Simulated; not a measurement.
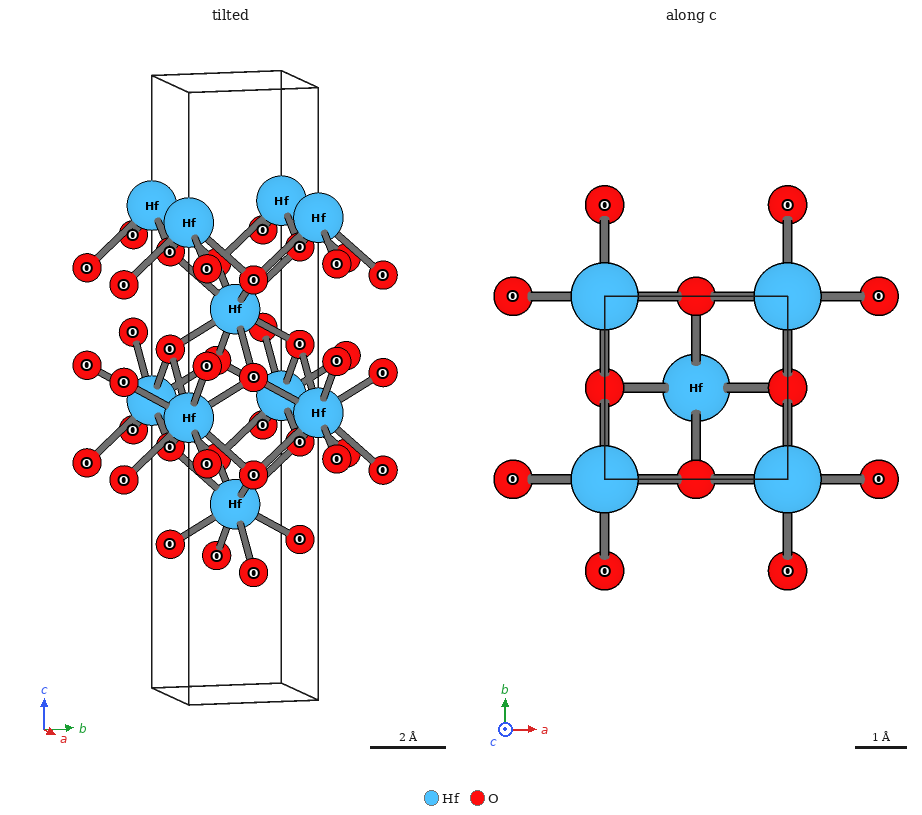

Ball-and-stick drawing of the structure, looking slightly off an axis and along the c axis. The frame is the simulation cell; atoms at its boundary are shown with their periodic copies. Some neighbours outside the box are added. Cell: a = 3.604 Å, b = 3.604 Å, c = 16.528 Å, α = 90.00°, β = 90.00°, γ = 90.00°.

Describe the arrangement of the atoms.

The solid is HfO2. The cell comprises 4 formula units: 4 Hf, 8 O. Counting contacts within bonding distance, the coordination numbers are Hf 4 to 8 (mean 7.0) and O 2 to 4 (mean 3.5). Some metal-metal contacts may not be counted. The contacts within bonding distance build HfO2 layers parallel to (001).

Starting structure: a structure listed in the Materials Project. The crystal was then opened or pressed together across a cut. It was run through an electronic-structure code as a DFT input.

At this level of theory the cell isn't at rest (forces up to 2.5 eV/Å), so its distances can differ from those at equilibrium, the more so the softer the solid.

Run time: the PBE single point behind this (12 atoms in its input) took 46 s of wall time on 2 threads of Arm Neoverse V2, with a peak memory of 0.76 GiB. The host was shared, so the time is rough. The program was a development build.
